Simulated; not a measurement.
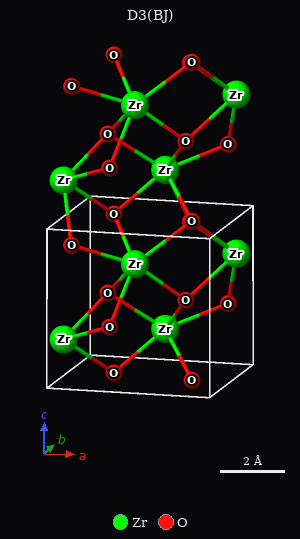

Solid ZrO₂ (set up in Pca2_1), relaxed (cell and atoms) with several dispersion corrections. The picture shows the result with D3(BJ). A ball-and-stick model of the cell of the calculation, repeated 1 × 1 × 2 with one cell outlined, seen slightly off an axis.

Computed with an electronic-structure code: PBE, built-in PAW. Set-up: plane-wave cutoff 420 eV; k-point mesh 5 × 5 × 5; occupations fermi-dirac; smearing width 0.05 eV; no spin polarisation; cell and atoms relaxed; force threshold 0.01 eV/Å.

```csv
dispersion correction,volume (Å³/atom),a (Å),b (Å),c (Å)
none,?,?,?,?
D3(BJ),11.377,5.286,5.070,5.095
D3(BJ)-ATM,11.407,5.291,5.074,5.100
D4,11.396,5.289,5.072,5.098
```

One row is withheld. What does the calculation give there?

Answer. With none the volume is the largest of the series, above D3(BJ)-ATM (11.407). The calculation gives 11.598 Å³/atom (a = 5.324 Å, b = 5.098 Å, c = 5.128 Å). In order of volume: D3(BJ) < D4 < D3(BJ)-ATM < none; the spread is 1.9 %.

Timing: 4 timed runs behind this (inputs of 12 atoms) needed 52 to 59 s of wall time each, on 4 threads of Arm Neoverse V2. For example: PBE+D3(BJ) cell relaxation, 52 s; PBE cell relaxation, 54 s; PBE+D4 cell relaxation, 59 s. Each time covers all that its run computed. The hosts were shared with other jobs. The program was a development build.
